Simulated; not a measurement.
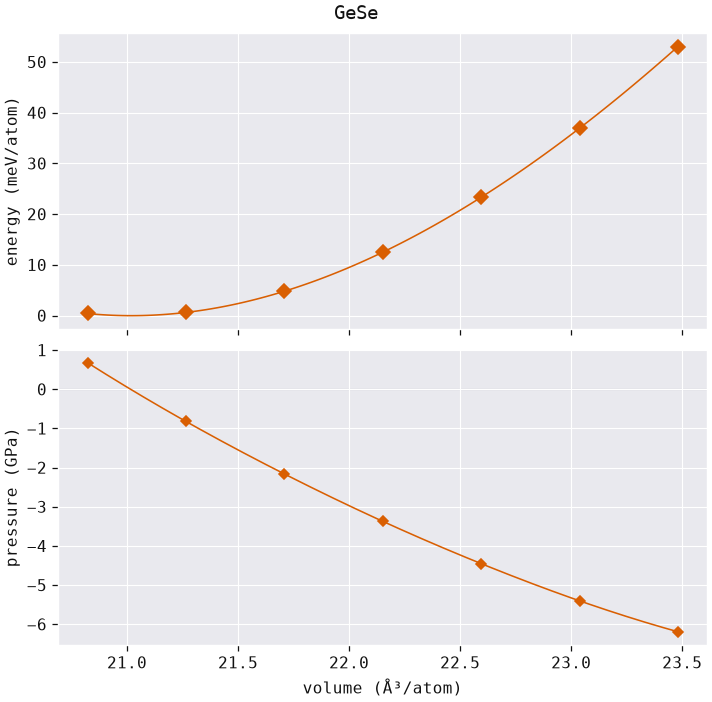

The plot gives the computed energy and pressure against volume for GeSe, space group Fm-3m (No. 225).

Cell as given: a = 3.972 Å, b = 3.972 Å, c = 3.972 Å, α = 60.00°, β = 60.00°, γ = 60.00°; 2 atoms.

Computed with an electronic-structure code: plane-wave DFT, no spin polarisation; energies at scaled volumes of the given cell, shape and fractions fixed, counted from the fit's minimum, third-order Birch-Murnaghan fit. Level: LDA.

- k mesh: 8×8×8
- occupations: Gaussian
- smearing width: 0.025 eV
- potentials: JTH PAW
- wave cutoff: 1080 eV
- density cutoff: 6480 eV

> How stiff is the solid, and where is its volume at rest?

A third-order Birch–Murnaghan fit gives V0 = 21.02 Å³/atom, B0 = 72.4 GPa and B′ = 4.6.

> How does the pressure vary with volume?

It falls from 0.68 GPa at volume 20.82 Å³/atom to −6.19 GPa at 23.48 Å³/atom, and changes sign near 21.02 Å³/atom.

The computed values:

```csv
volume (Å³/atom),energy (meV/atom),pressure (GPa)
20.82,0.42,0.68
21.27,0.65,-0.82
21.71,4.81,-2.16
22.15,12.49,-3.37
22.59,23.32,-4.45
23.04,36.96,-5.40
23.48,53.01,-6.19
```

The LDA equation of state behind this (2 atoms in its input) took 12 s of wall time on 2 threads of Arm Neoverse V2. The host was shared with other jobs. The program was a development build.
